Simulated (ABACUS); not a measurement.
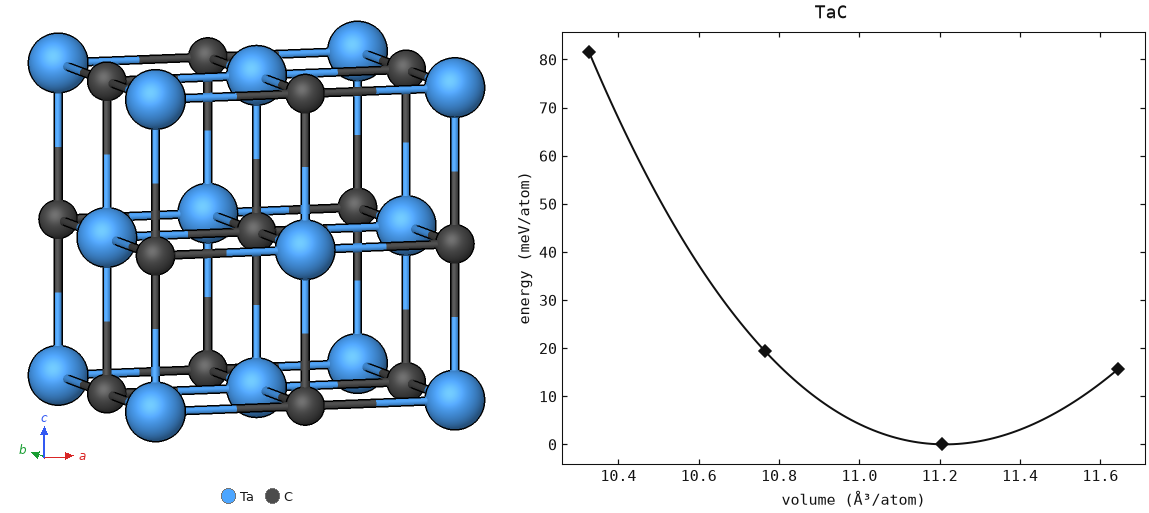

The plot gives the computed energy against volume for TaC, space group Fm-3m (No. 225). The conventional cell is drawn beside the plot.

The given structure:
```
CELL_PARAMETERS angstrom
0.00000 2.22300 2.22300
2.22300 0.00000 2.22300
2.22300 2.22300 0.00000
ATOMIC_POSITIONS crystal
Ta 0.00000 0.00000 0.00000
C 0.50000 0.50000 0.50000
```

Calculation (ABACUS 3.10.1): DFT in plane waves or numerical atomic orbitals with pseudopotentials, no spin polarisation; energies at scaled volumes of the given cell, shape and fractions fixed, counted from the fit's minimum, third-order Birch-Murnaghan fit. Level: PBE.

- k mesh: 9×9×9
- occupations: Fermi–Dirac
- smearing width: 0.05 eV
- potentials: SPMS ONCV 1.0 PBE
- wave cutoff: 1361 eV
- density cutoff: 5442 eV
- program settings: basis TZDP

From this curve and the settings, what does the calculation give for the pressure at the same points?

The pressure falls from 31.71 GPa at volume 10.33 Å³/atom to −11.26 GPa at 11.64 Å³/atom, and changes sign near 11.21 Å³/atom.

```json
{"volume (Å³/atom)": "10.33", "pressure (GPa)": "31.71"}
{"volume (Å³/atom)": "10.77", "pressure (GPa)": "14.35"}
{"volume (Å³/atom)": "11.21", "pressure (GPa)": "0.22"}
{"volume (Å³/atom)": "11.64", "pressure (GPa)": "-11.26"}
```

Caveats: home made orbitals.

Cost: 5 timed runs behind this (PBE equation of state; inputs of 2 atoms) needed 8.8 to 37 s of wall time each (median 9.3 s), on 4 MPI ranks of Intel Xeon Platinum 8488C (Sapphire Rapids). Launch command: `OMP_NUM_THREADS=1 mpirun -np 4 abacus > log`. The hosts were shared with other jobs.
